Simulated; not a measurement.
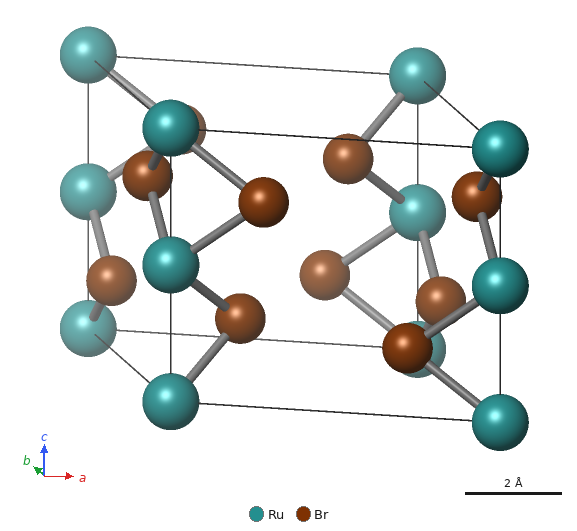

A ball-and-stick rendering, viewed slightly off an axis. The wireframe shows the conventional unit cell. Cell: a = 7.21 Å, b = 7.21 Å, c = 5.90 Å, α = 90.00°, β = 90.00°, γ = 120.00°.

The model was built from a measured structure from the Crystallography Open Database. Earlier steps of the study may have refined or changed the cell and positions. The program was used for an electronic-structure calculation on it.

### What can be read from this drawing?

The formula is RuBr$_{3}$. The symmetry is that of P6_3/mcm (No. 193), on a primitive hexagonal lattice. The cell comprises 2 formula units: 2 Ru, 6 Br. Ru is surrounded by six Br in an octahedral arrangement at about 2.5 Å. Br is coordinated by two Ru in a bent arrangement at about 2.5 Å. Some metal-metal contacts may not be counted. The bonds build RuBr3 chains along [001].

Results below were computed with DFT PBEsol, scalar-relativistic, plane waves, PAW; the settings were plane waves up to 420 eV, a 6×6×6 sampling of the Brillouin zone, Gaussian smearing of 0.1 eV, no spin polarisation.

### What does the calculation say: metal or gapped?

No gap: in this calculation bands cross the Fermi level.

### Give the Bader charge of each element.

Ru +0.73 e; Br -0.24 e.

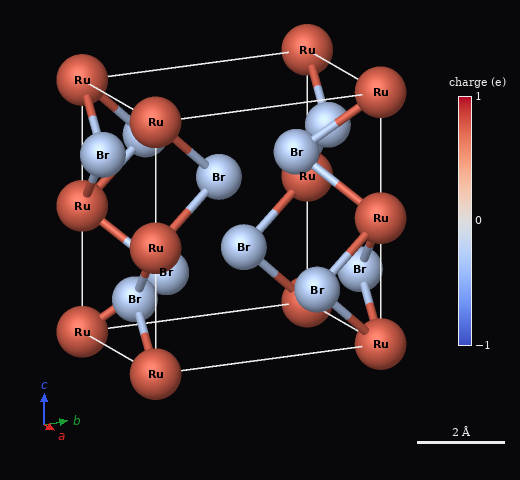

The atoms coloured by those charges. The run's cell of 8 atoms is drawn.

### Is this the optimised geometry for these settings?

No. The largest force is 0.47 eV/Å, on Br. The pressure is -2.3 GPa, so the cell would contract.

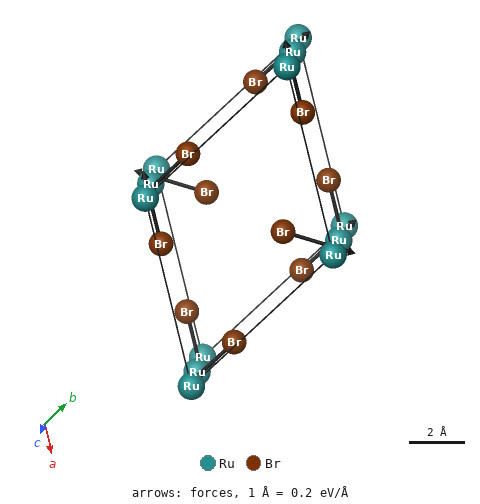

The forces as arrows. The run's cell of 8 atoms is drawn.

Cost: the PBEsol single point behind this (8 atoms in its input) took 2.4 min on one thread of Intel Xeon Platinum 8488C (Sapphire Rapids), with a peak memory of 1.2 GiB. Command: `dft run input.yaml --threads 1 --pin off --max-ram 2560MiB --backend cpu --events-out ev --progress --plain --runs-dir out`. The host was shared, so the time is rough. The program was a development build.
